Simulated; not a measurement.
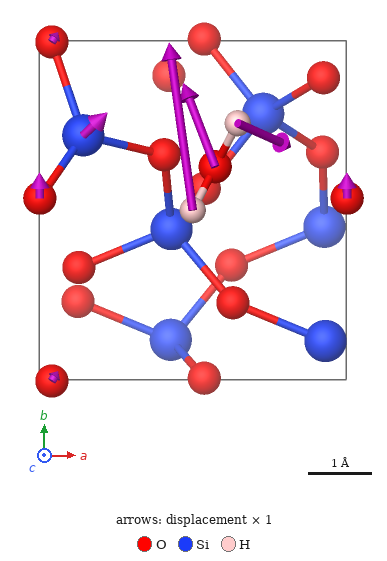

This is a constrained relaxation of a slab of composition Si₆H₂O₁₃ (cut from the P3_221 phase). The starting structure is drawn; purple arrows show the displacements, at their true length.

The picture is a ball-and-stick view of the cell of the calculation, outlined in the plane, without the vacuum (origin shifted), seen along the c axis.

Case: 1 H2O a cell, donor, over a bridge O-Si site. The slab is the (1 0 0) face of SiO2 with H2O on it. 9 atoms are held fixed.

All numbers below come from DFT PBE+D3(BJ), scalar-relativistic, plane waves, PAW.

Input
```yaml
crystal:
  lattice:
    - [4.9152816296, 0.0, 0.0]
    - [0.0, 5.4220874143, 0.0]
    - [0.0, 0.0, 26.533051909]
  atoms:
    - { symbol: O, position: [0.7268435887, 0.779771652, 0.3015107356] }
    - { symbol: O, position: [0.931090104, 0.220228348, 0.3233558956] }
    - { symbol: Si, position: [0.2330595199, 0.3333333333, 0.3323353818] }
    - { symbol: Si, position: [0.7330595199, 0.0, 0.3432065831] }
    - { symbol: O, position: [0.431090104, 0.1131049854, 0.3521860693] }
    - { symbol: O, position: [0.2268435887, 0.5535616813, 0.3740312293] }
    - { symbol: O, position: [0.8420663073, 0.8868950146, 0.3961419766] }
    - { symbol: Si, position: [0.0338809602, 0.6666666667, 0.4179871365] }
    - { symbol: O, position: [0.8420663073, 0.4464383187, 0.4398322964] }
    - { symbol: O, position: [0.2297436826, 0.7728703875, 0.4622531215] }
    - { symbol: O, position: [0.433986764, 0.2133528135, 0.4824724114] }
    - { symbol: Si, position: [0.7357008884, 0.3264992191, 0.4922732513] }
    - { symbol: Si, position: [0.236408118, -0.0036165836, 0.5036665331] }
    - { symbol: O, position: [0.9351925406, 0.1092187522, 0.5116798152] }
    - { symbol: O, position: [0.7115868539, 0.545843048, 0.5346296429] }
    - { symbol: O, position: [0.3462162775, 0.8785310264, 0.5563437979] }
    - { symbol: Si, position: [0.4484226511, 0.6031593992, 0.5704419999] }
    - { symbol: O, position: [0.3070007285, 0.4178739687, 0.6046514787] }
    - { symbol: O, position: [0.8777116898, 0.510516684, 0.6283954491] }
    - { symbol: H, position: [0.8045683702, 0.3822177951, 0.6512424251] }
    - { symbol: H, position: [0.9508550095, 0.6388155728, 0.6512424251] }
basis:
  ecutwfc: 420
kpoints:
  mp_grid: { grid: [3, 3, 1] }
hamiltonian:
  xc: pbe
  dispersion: d3bj
scf:
  occupations: { method: gaussian, width: 0.05 }
output:
  forces: true
  eigenvalues: true
  write_density: true
  write_potential: true
  elf: true
  volumetric_format: npy
relax:
  adjacent_minimum: "off"
  f_tol: 0.04
  max_steps: 100
  constraints: [{ sites: [0, 1, 2, 3, 4, 5, 6, 7, 8] }]
efield:
  axis: 3
  dipole_correction: true
  ramp_width: 0.04
```

Run as
```bash
dft run input.yaml --threads 2 --pin off --max-ram 5120MiB --backend cpu --events-out ev --progress --plain --runs-dir out
```

**Atoms of which element are displaced furthest, and by how much?**

Hydrogen: up to 2.72 Å, against 1.47 Å for oxygen.

**What happened in the run?**

The energy falls by 3.627 eV per cell of the calculation in 26 accepted moves (29 points after the start). The largest force component left free by the constraints goes from 1.8 to 0.0069 eV/Å. The line search rejected the trial steps at points 12, 20, 24 of the run, counted from 0. The forces were under the threshold at step 23 (counted from 0), but the run went on from there. The atom that moves furthest is H20 (2.72 Å within the plane). By element the largest moves are H 2.72 Å, O 1.47 Å, Si 0.58 Å. The lattice vectors keep their values. Some distances before and after: O18–H21 2.455 → 0.980 Å, O19–H21 0.990 → 2.021 Å, Si17–O19 2.659 → 1.653 Å, Si17–O18 1.522 → 1.633 Å. New near contacts form: O18–H21 (2.46 → 0.98 Å), Si17–O19 (2.66 → 1.65 Å). Near contacts open: O19–H21 (0.99 → 2.02 Å). Bond angles that change, for instance: Si12–O15–Si17 126.4° → 150.8°, O16–Si17–O18 127.2° → 108.1°, O15–Si17–O18 125.6° → 112.8°.

Limits of the set-up: the periodic images lie only 4.9 Å apart, so the values are limited by the cell's size.

The PBE+D3(BJ) relaxation behind this (21 atoms in its input) needed 8.6 min on 2 threads of Arm Neoverse V2, with a peak memory of 0.97 GiB. The host was shared with other jobs. The program was a development build.
